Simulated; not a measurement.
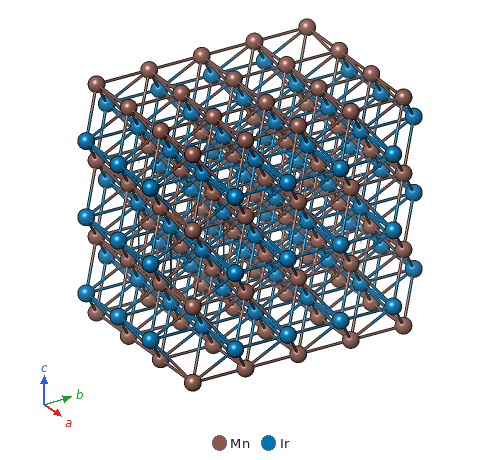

The compound is MnIr (space group P4/mmm, No. 123), taken as the geometry relaxed with DFT PBE, scalar-relativistic, plane waves, PAW.

Bonds are taken as Ir–Ir below 3 Å, Ir–Mn below 3 Å and Mn–Mn below 3 Å. Atoms with one bond or none are removed and atoms with two bonds are replaced by edges, until no such atom is left.

> What kind of net remains, and which atoms are its nodes?

A uninodal 12-connected, three-periodic net: Mn and Ir are 12-connected nodes.

> Which named net is it?

It is the fcu net, known from cubic close packing.

> Is the net interpenetrated?

It is a single net, without interpenetration.

> Give the point symbol of each node (shortest cycle at each angle).

Mn and Ir: 3²⁴·4³⁶·5⁶.

The simplified net, drawn on the atoms' positions. Nodes are coloured by element. Short stubs are edges that leave the cut-out.

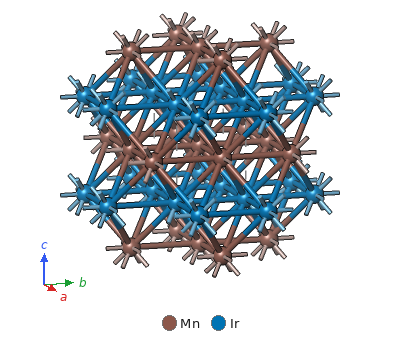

A run of the PBE cell relaxation behind this (2 atoms in its input) needed 52 s of wall time on one thread of Intel Xeon 6975P-C (Granite Rapids), with a peak memory of 0.61 GiB. The host was shared with other jobs. The program was a development build.
